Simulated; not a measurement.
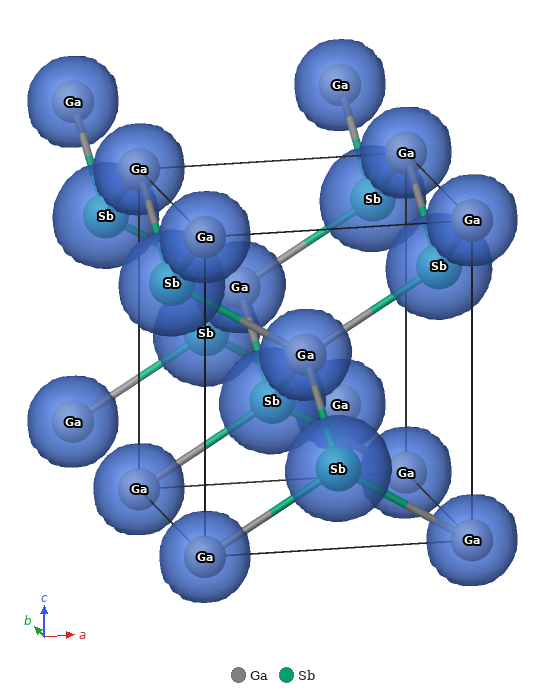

Figure 1: GaSb. Isosurface of the valence electron density at 1 e/Å³ (blue), seen at an oblique angle. Sticks mark near contacts.

Space group I-4m2; changed on purpose from its base cell (strain -0.1500 x Voigt [0, 1, 0, 0, 0, 0], atoms carried along); computed pressure about 11 GPa in this cell.

These are results of an electronic-structure code, DFT PBEsol, scalar-relativistic, plane waves, PAW, not measurements.

The density is the valence pseudo-density of a PAW calculation; it isn't the true density close to the nuclei.

Q: Which contacts does the surface bridge?

A: At this value the density breaks into separate islands; it holds about 65 % of the electrons treated as valence (semicore included). It bridges none of the near contacts. It is pinched off along the sampled Ga–Sb (2.52 Å) contacts. On the grid the lowest density along these lines, outside the cores, is 0.48 e/Å³ (Ga–Sb, 2.52 Å).

Run time: the PBEsol single point behind this (2 atoms in its input) took 52 s on one thread of Arm Neoverse V1, with a peak memory of 0.66 GiB. The host was shared with other jobs. The program was a development build.
